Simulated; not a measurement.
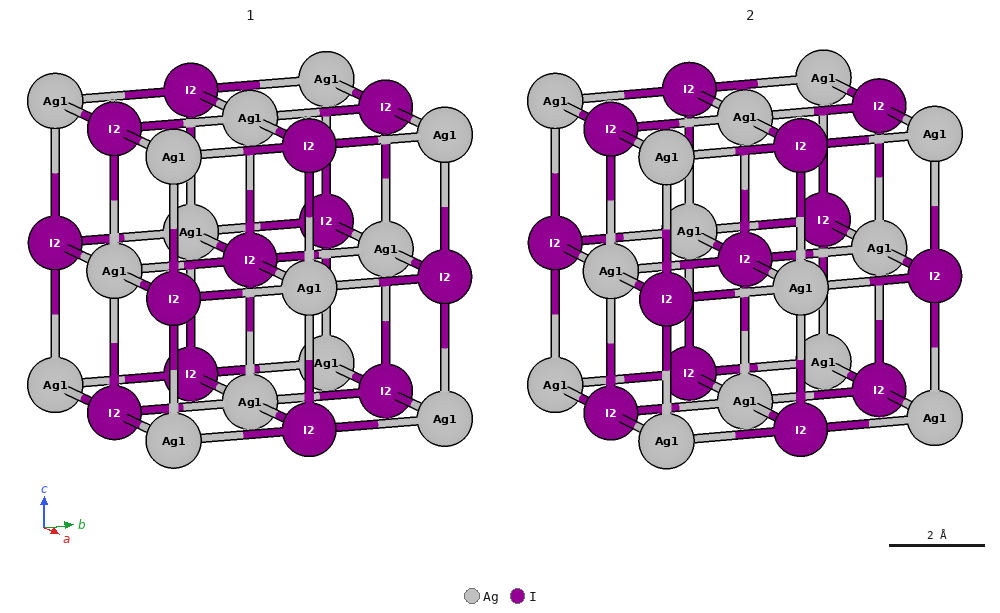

Two geometries of a crystal of AgI (built on the database structure type) at its r2SCAN-relaxed geometry: one is the relaxed structure, the other was perturbed away from it. Style: ball-and-stick. Shown: the conventional cell (4 times the calculation's cell), slightly off an axis. Lengths and directions refer to the drawn axes.

Method: DFT, r2SCAN, plane waves, PAW. (plane-wave cutoff 500 eV; k-point mesh 8 × 8 × 8; occupations fixed; no spin polarisation)

### Which one is perturbed?

Structure 1 is the perturbed one. The cell is strained by +2.6 % along [1 1 0], −2.6 % along [1 −1 0], none along the third axis (volume −0.1 %). The atoms were relaxed with r2SCAN under that strain, and this is a single point on that geometry. The energy rises by 2.7 meV per atom. Pressure: 0.0 GPa before, 0.0 GPa after. The principal stresses (compression positive) are 0.6 GPa along [1 −1 0], −0.5 GPa along [1 1 0], none along the third axis. All forces vanish by symmetry. The band gap: 1.19 eV before, 1.15 eV after. The space group (tolerance 0.01 Å) goes from Fm-3m (No. 225) to Immm (No. 71).

Time and hardware: of two timed runs behind this (r2SCAN single point; inputs of 2 atoms), the shorter needed 3.4 s of wall time and the longer 9.2 s, on 4 threads of Arm Neoverse N1. The hosts were shared, so the times are rough. The program was a development build.
